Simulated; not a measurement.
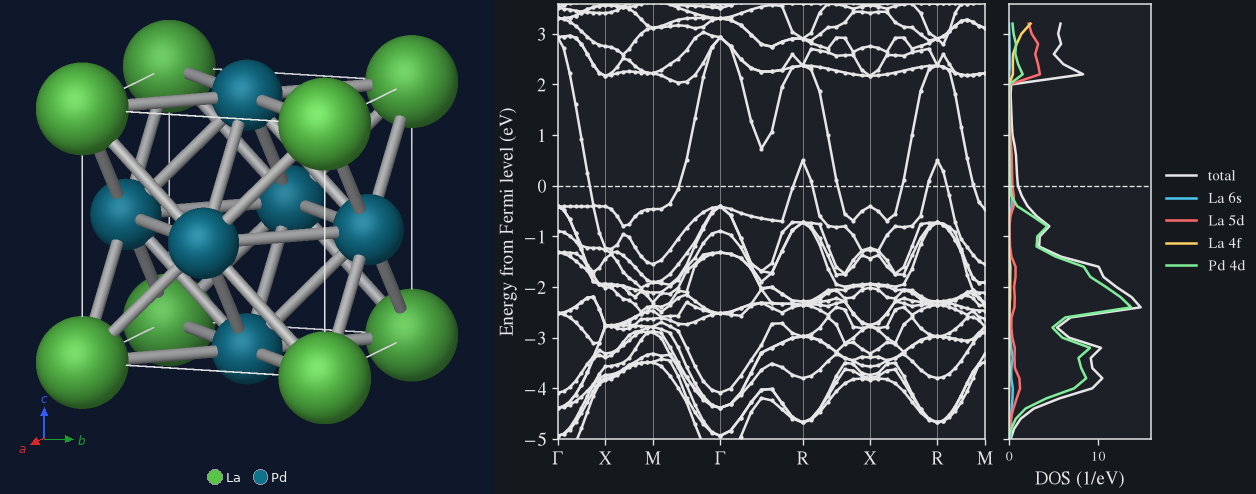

Band structure and density of states of LaPd₃, space group Pm-3m (No. 221), 4 atoms in the cell, beside the structure. Computed with an electronic-structure code: DFT, r2SCAN, all-electron LAPW, scalar-relativistic, no spin polarisation, 8×8×8 k mesh, Fermi-Dirac smearing of 0.05 eV. Energies are counted from the Fermi level. The path runs straight from each named point to the next. The partial curves are projected on atomic shells.

A metal: 2 bands cross the Fermi level along this path. Bands cross the Fermi level on Γ–X, M–Γ, Γ–R, R–X, X–R and R–M, and not on X–M. At Γ the nearest levels lie 0.41 eV below and 2.93 eV above the Fermi level. The density of states at the Fermi level is about 1.1 per eV and cell (mean within 0.25 eV), or 0.28 per atom.

Run time: the run behind this (4 atoms in its input) took 71 s (wall time) on one thread (processor not recorded). The program was a development build.
